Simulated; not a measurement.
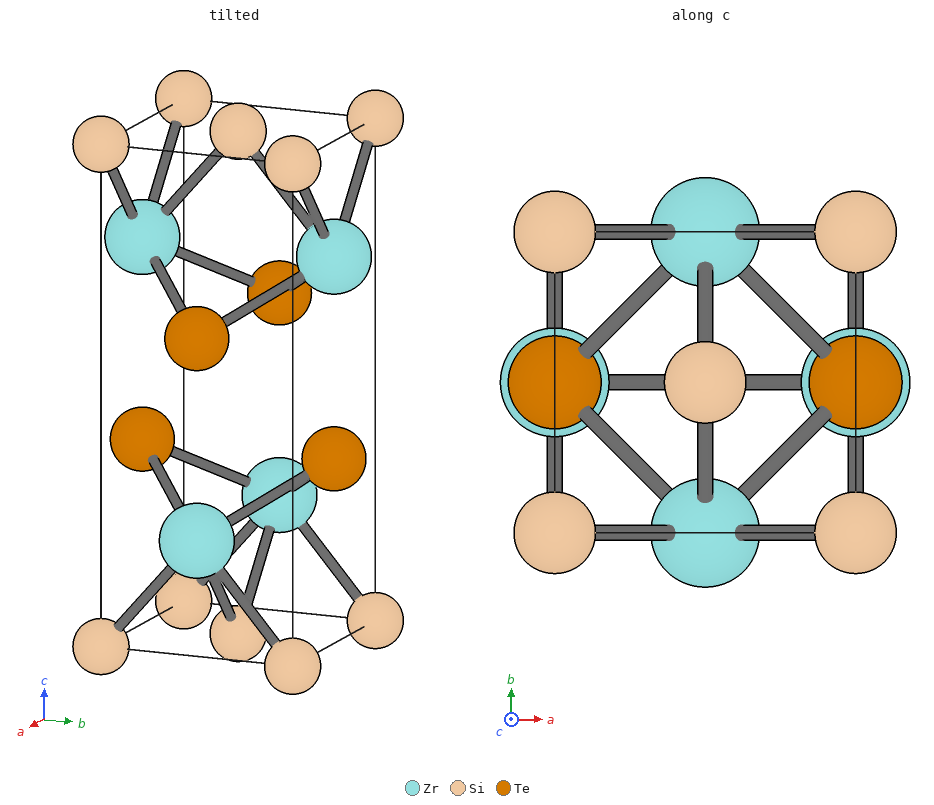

View slightly off an axis and along the c axis, drawn as a ball-and-stick model. The parallelepiped is the conventional unit cell. Cell: a = 3.69 Å, b = 3.69 Å, c = 9.14 Å, α = 90.00°, β = 90.00°, γ = 90.00°.

Origin of the cell: a measured structure from the Crystallography Open Database. Earlier steps of the study may have refined or changed the cell and positions. The program was used for an electronic-structure calculation on it.

Notes on the structure:

Answer. Formula: ZrSiTe. Space group: P4/nmm (No. 129). Lattice: primitive tetragonal. This arrangement goes by the name PbFCl type. The cell has 6 atoms, namely 2 Zr, 2 Si, 2 Te.

Setup: DFT PBE+D3(BJ), scalar-relativistic, plane waves, PAW; a kinetic-energy cutoff of 420 eV, k-points on a 10×10×4 grid, Gaussian smearing of 0.1 eV, no spin polarisation.

What does the calculation say: metal or gapped?

Answer. No gap: in this calculation bands cross the Fermi level.

What net charge does each kind of atom have (Bader)?

Answer. Zr +1.43 e; Si -0.59 e; Te -0.83 e.

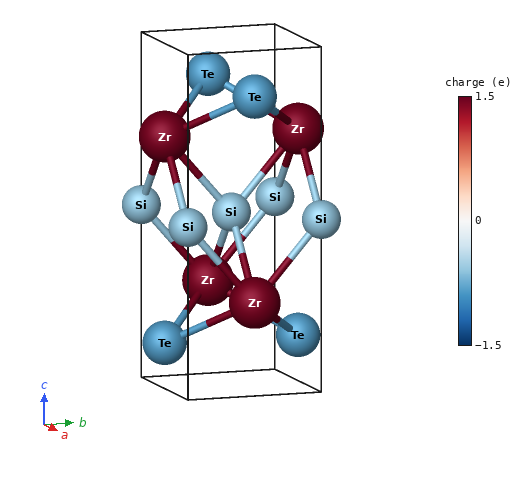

The atoms coloured by those charges. The run's cell of 6 atoms is drawn, so axes and origin can differ from the first picture.

Is the structure in equilibrium?

Answer. Yes. All forces vanish to within 0.01 eV/Å. The pressure is 0.0 GPa, close to zero.

Run time: the PBE+D3(BJ) single point behind this (6 atoms in its input) took 73 s of wall time on one thread of Intel Xeon 6975P-C (Granite Rapids). Launch command: `dft run input.yaml --threads 1 --pin off --max-ram 2560MiB --backend cpu --events-out ev --progress --plain --runs-dir out`. The host was shared with other jobs. The program was a development build.
